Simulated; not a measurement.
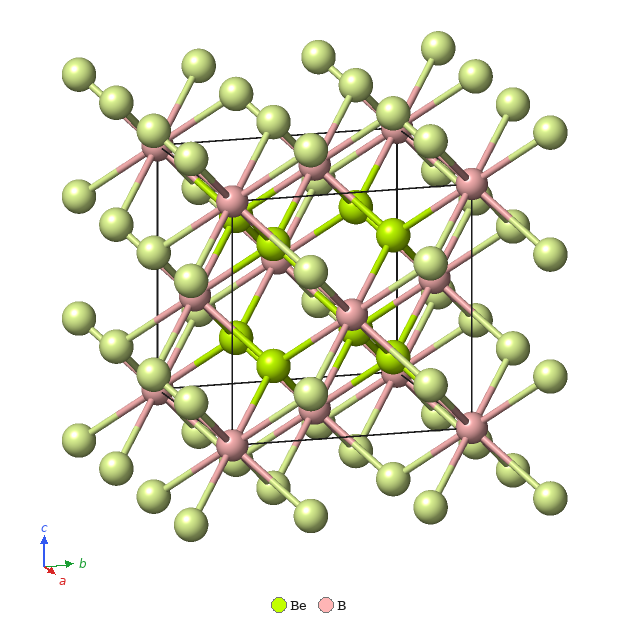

The crystal in a ball-and-stick representation, seen slightly off an axis. Lines trace the edges of the conventional unit cell. Bonded neighbours in the next cells are drawn too, in fainter colours.

Be2B, antifluorite, space group Fm-3m (No. 225), a = 4.569 Å, b = 4.569 Å, c = 4.569 Å, α = 90.00°, β = 90.00°, γ = 90.00°. Starting structure: a structure as deposited in the Crystallography Open Database. Earlier steps of the study may have refined or changed the cell and positions. The program was used for an electronic-structure calculation on it.

This one geometry was computed with an electronic-structure code (DFT, plane waves, PAW) at three levels of theory: r2SCAN, PBE and LDA.

Which level gives the highest pressure at this volume, and what does that say about its equilibrium volume?

Highest: r2SCAN (0.1 GPa) and PBE (0.0 GPa), which points to the largest equilibrium volume. Lowest, with the smallest volume: LDA (-6.0 GPa). Levels within 0.5 GPa of each other can't be told apart.

How does the band gap change with the level of theory?

All levels give a metal.

Collect the results in a table.

| level | cutoff (eV) | k-mesh of the run's cell | gap (eV) | pressure (GPa) |
| --- | --- | --- | --- | --- |
| r2SCAN | 500 | 16×16×16 | metal | 0.1 |
| PBE | 420 | 16×16×16 | metal | 0.0 |
| LDA | 420 | 16×16×16 | metal | -6.0 |

Gaps are taken on the k-mesh or band path of each run.

Wall times with 3 atoms in the input: PBE single point, 28 s; LDA single point, 28 s; r2SCAN single point, 32 s. They ran on one thread of Arm Neoverse V1. Launch command: `dft run input.yaml --threads 1 --pin off --max-ram 2560MiB --backend cpu --events-out ev --progress --plain --runs-dir out`. This isn't a like-for-like benchmark. The hosts were shared with other jobs. The program was a development build.
